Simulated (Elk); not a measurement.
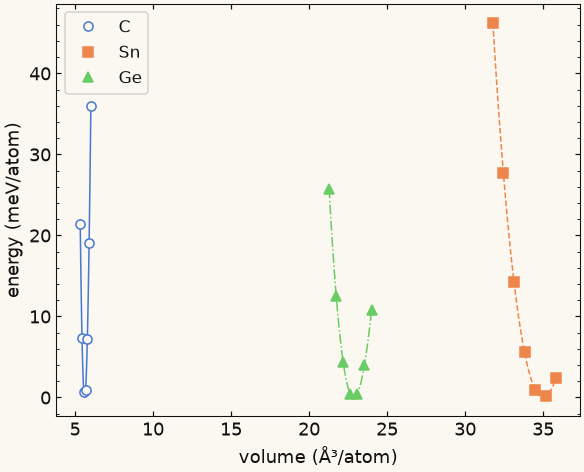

The plot gives the computed energy against volume, with one curve for each element, for C, Ge and Sn (all in space group Fd-3m (No. 227)).

Computed with Elk 11.2.3 (patched build): all-electron LAPW DFT, no spin polarisation; energies at scaled volumes of the given cell, shape and fractions fixed, counted from the fit's minimum, third-order Birch-Murnaghan fit. Level: PBEsol.

- occupations: Fermi–Dirac
- smearing width: 0.05 eV
- potentials: APW+lo converged

Settings that differ: C: k mesh 13×13×13; Sn: k mesh 7×7×7; Ge: k mesh 8×8×8.

The numbers behind the figure:

C:
```json
{"volume (Å³/atom)": "5.3315", "energy (meV/atom)": "21.37"}
{"volume (Å³/atom)": "5.4450", "energy (meV/atom)": "7.35"}
{"volume (Å³/atom)": "5.5584", "energy (meV/atom)": "0.73"}
{"volume (Å³/atom)": "5.6718", "energy (meV/atom)": "0.88"}
{"volume (Å³/atom)": "5.7853", "energy (meV/atom)": "7.16"}
{"volume (Å³/atom)": "5.8987", "energy (meV/atom)": "19.03"}
{"volume (Å³/atom)": "6.0122", "energy (meV/atom)": "35.99"}
```

Sn:
```json
{"volume (Å³/atom)": "31.77", "energy (meV/atom)": "46.23"}
{"volume (Å³/atom)": "32.45", "energy (meV/atom)": "27.67"}
{"volume (Å³/atom)": "33.13", "energy (meV/atom)": "14.28"}
{"volume (Å³/atom)": "33.80", "energy (meV/atom)": "5.59"}
{"volume (Å³/atom)": "34.48", "energy (meV/atom)": "0.97"}
{"volume (Å³/atom)": "35.16", "energy (meV/atom)": "0.13"}
{"volume (Å³/atom)": "35.83", "energy (meV/atom)": "2.45"}
```

Ge:
```json
{"volume (Å³/atom)": "21.28", "energy (meV/atom)": "25.78"}
{"volume (Å³/atom)": "21.73", "energy (meV/atom)": "12.53"}
{"volume (Å³/atom)": "22.19", "energy (meV/atom)": "4.32"}
{"volume (Å³/atom)": "22.64", "energy (meV/atom)": "0.48"}
{"volume (Å³/atom)": "23.09", "energy (meV/atom)": "0.47"}
{"volume (Å³/atom)": "23.54", "energy (meV/atom)": "4.01"}
{"volume (Å³/atom)": "24.00", "energy (meV/atom)": "10.73"}
```

Timing: 3 timed runs behind this (PBEsol single point; inputs of 2 atoms) needed 4.8 to 17 min of wall time each, on 4 threads of Arm Neoverse V1 or Intel Xeon at 2.5 GHz (Skylake/Cascade Lake). Launch command: `OMP_NUM_THREADS=4 elk`. The hosts were shared, so the times are rough.
